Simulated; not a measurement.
# Si16C15 (cell charge +2, with a compensating background) (cell with a defect): what the fields show

Input

```
crystal:
  lattice:
    - [4.3797259441, 4.3797259441, 4.3797259441]
    - [-4.3797259441, -4.3797259441, 4.3797259441]
    - [4.3797259441, -4.3797259441, -4.3797259441]
  atoms:
    - { symbol: Si, position: [0.25, 0.25, 0.7584595877] }
    - { symbol: Si, position: [0.5002578914, 0.0008443815, 0.7502578914] }
    - { symbol: Si, position: [0.25, 0.5084595877, 0.5] }
    - { symbol: Si, position: [0.5084595877, 0.25, 0.5] }
    - { symbol: Si, position: [0.7505864901, -0.0002578914, 0.5] }
    - { symbol: Si, position: [0.7494135099, 0.7494135099, 0.7491556185] }
    - { symbol: Si, position: [0.0008443815, 0.5002578914, 0.7502578914] }
    - { symbol: Si, position: [0.25, -0.0002578914, 0.0005864901] }
    - { symbol: Si, position: [0.25, 0.7505864901, 0.2497421086] }
    - { symbol: Si, position: [0.5002578914, 0.5002578914, 0.2508443815] }
    - { symbol: Si, position: [0.7505864901, 0.25, 0.2497421086] }
    - { symbol: Si, position: [-0.0084595877, -0.0084595877, 0.2415404123] }
    - { symbol: Si, position: [-0.0002578914, 0.7505864901, 0.5] }
    - { symbol: Si, position: [0.4991556185, 0.7494135099, -0.0005864901] }
    - { symbol: Si, position: [0.7494135099, 0.4991556185, -0.0005864901] }
    - { symbol: Si, position: [-0.0002578914, 0.25, 0.0005864901] }
    - { symbol: C, position: [0.4987707315, -0.0006938786, 0.5] }
    - { symbol: C, position: [0.25, 0.4987707315, 0.2493061214] }
    - { symbol: C, position: [0.4987707315, 0.25, 0.2493061214] }
    - { symbol: C, position: [0.7505353899, 0.0012292685, 0.2512292685] }
    - { symbol: C, position: [0.75, 0.75, 0.5] }
    - { symbol: C, position: [-0.0006938786, 0.4987707315, 0.5] }
    - { symbol: C, position: [0.25, 0.9993061214, 0.7487707315] }
    - { symbol: C, position: [0.25, 0.75, 0.0] }
    - { symbol: C, position: [0.5006938786, 0.5006938786, -0.0005353899] }
    - { symbol: C, position: [0.75, 0.25, 0.0] }
    - { symbol: C, position: [0.0012292685, 0.0012292685, 0.0005353899] }
    - { symbol: C, position: [0.0012292685, 0.7505353899, 0.2512292685] }
    - { symbol: C, position: [0.5006938786, 0.7494646101, 0.7506938786] }
    - { symbol: C, position: [0.7494646101, 0.5006938786, 0.7506938786] }
    - { symbol: C, position: [-0.0006938786, 0.25, 0.7487707315] }
  host:
    lattice:
      - [0.0, 2.189862972, 2.189862972]
      - [2.189862972, 0.0, 2.189862972]
      - [2.189862972, 2.189862972, 0.0]
    atoms:
      - { symbol: Si, position: [0.25, 0.25, 0.25] }
      - { symbol: C, position: [0.0, 0.0, 0.0] }
total_charge: 2
basis:
  ecutwfc: 420
  xc_grid: 2
kpoints:
  mp_grid: { grid: [2, 2, 2], shift: [0.5, 0.5, 0.5] }
hamiltonian:
  xc: pbe
scf:
  occupations: { method: gaussian, width: 0.01 }
output:
  forces: true
  stress: false
  eigenvalues: true
  charged_corrections:
    defect_position: [0.25, 0.25, 0.5]
    epsilon: [[10.3878, 0.0, 0.0], [0.0, 10.3878, 0.0], [0.0, 0.0, 10.3878]]
  write_density: true
  write_potential: true
  elf: true
  volumetric_format: npy
relax:
  adjacent_minimum: "off"
  f_tol: 0.025
  max_steps: 45
```

Launched as:

```sh
dft run input.yaml --threads 4 --pin off --max-ram 10240MiB --backend cpu --events-out ev --progress --plain --runs-dir out
```

The fields are those of the run's last geometry, not of the input's.

These are results of DFT PBE, scalar-relativistic, plane waves, PAW, not measurements.

In a PAW calculation such maps are meaningful between the atoms, not at the nuclei.

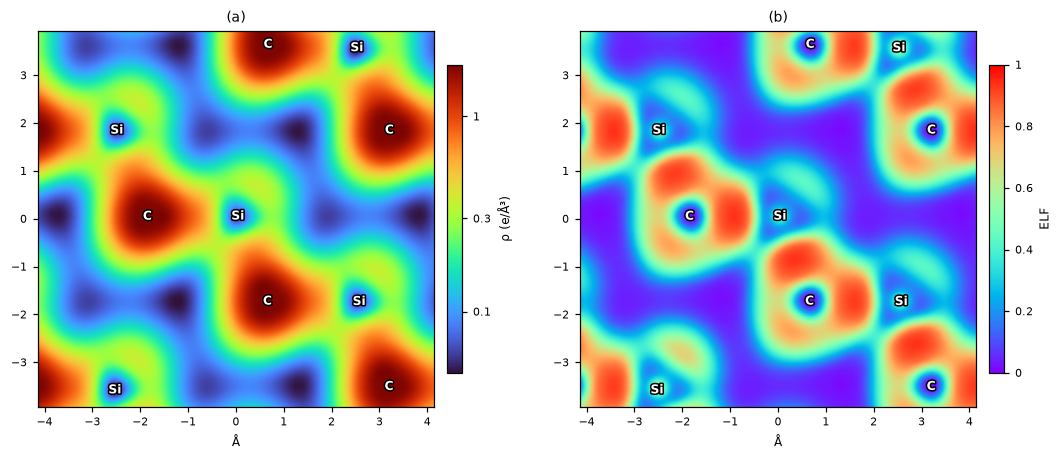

Figure 1. (a) valence charge density (pseudo); (b) ELF on the (010) plane of the calculation cell.

**Interpret the plot.**

The plane passes through Si and C nuclei.
Si–C (1.86 Å): the density is about 0.91 e/Å³ at the midpoint; the ELF peaks at about 0.95 between the atoms (localised, covalent bonding).
Si–C (1.89 Å): the density is about 0.88 e/Å³ at the midpoint; the ELF peaks at about 0.95 between the atoms: localised, covalent bonding.
Between the atoms the lowest density in this plane is 0.05 e/Å³.

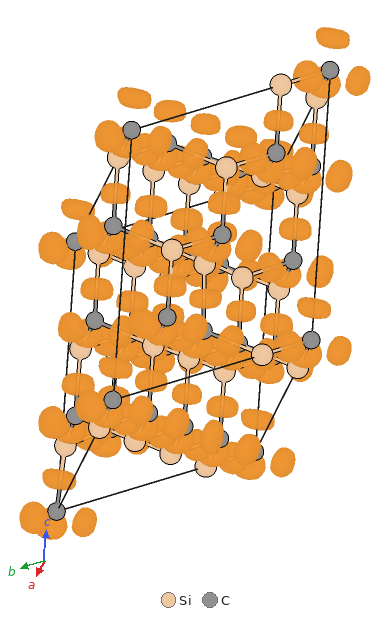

Figure 2. Isosurface of the electron localisation function at 0.85 (orange), seen at an oblique angle. Only the valence region is drawn (cores and ρ < 0.01 e/Å³ removed). Sticks mark near contacts.

**Describe the localisation domains.**

At this value the surface marks out 60 regions between bonded C–Si atoms (shared pairs), counted in one cell of 31 atoms. Any copies at cell faces, edges or corners count once. Along the contacts the grid gives the following. Si–C (1.92 Å): the ELF peaks at about 0.95 between the atoms: a covalent bond.

**Metal or insulator at this level of theory?**

It is gapped, with a Kohn–Sham gap of 2.3 eV on the k-point mesh, an upper bound to the gap of this method.

Run time: a run of the PBE relaxation behind this (31 atoms in its input) took 12 s (wall time) on 4 threads of Arm Neoverse V1, with a peak memory of 0.63 GiB. The machine was shared, and the program was a development build.
